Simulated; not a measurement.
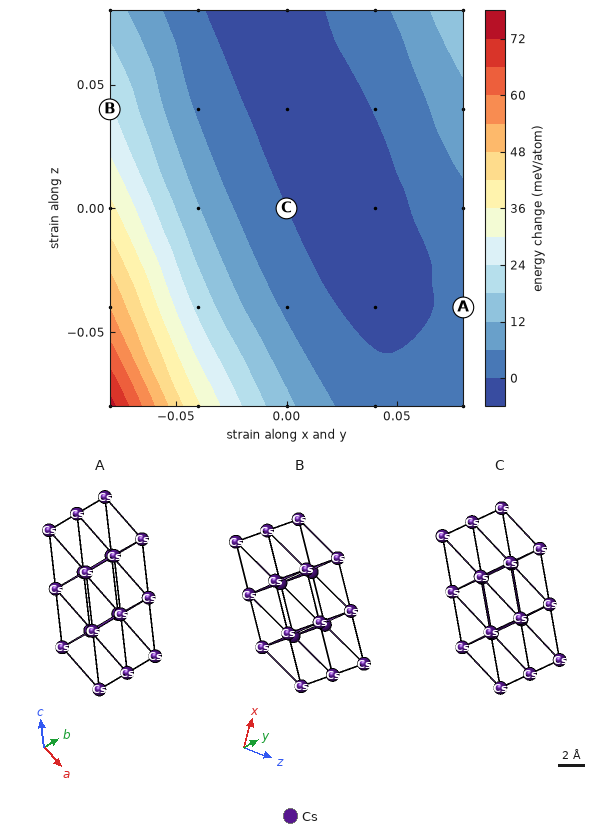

A scan of a crystal of Cs (Im-3m): the cell is strained equally along x and y and separately along z, with the atoms kept at their fractional coordinates. x, y and z are the Cartesian axes of the input. The map is interpolated between the computed points (dots). The lettered frames are marked on it. A ball-and-stick model of the cell of the calculation, repeated 1 × 2 × 2 with one cell outlined, seen slightly off an axis.

The calculation used DFT PBE, scalar-relativistic, plane waves, PAW. Settings: plane-wave cutoff 420 eV; k-point mesh 12 × 12 × 12; occupations gaussian; smearing width 0.15 eV; no spin polarisation. Energies (free energies at the smearing named) are counted from the cell as listed in its source, which wasn't relaxed.

### Describe the energy landscape.

In pairs of (strain along x and y; strain along z): the lowest computed point lies at (0.000, 0.040) (−2.1 meV/atom), the highest at (−0.080, −0.080) (74.5 meV/atom). The valley is tilted: raising the in-plane strain is made harder by raising the strain along z. Over the ranges scanned the energy rises more along the first axis, the in-plane strain. The pressure runs from −0.2 GPa at (0.080, 0.080) to 1.0 GPa at (−0.080, −0.080). The frames lie at A (0.080, −0.040): 1.2 meV/atom, B (−0.080, 0.040): 24.7 meV/atom, C (0.000, 0.000): 0.0 meV/atom.

Run times: 25 of the runs behind this (PBE single point) needed 4.2 to 14 s of wall time each (median 9.5 s), on one thread of Arm Neoverse V1. Launch command: `dft run input.yaml --threads 1 --pin off --max-ram 2560MiB --backend cpu --events-out ev --progress --plain --runs-dir out`. The hosts were shared, so the times are rough. The program was a development build.
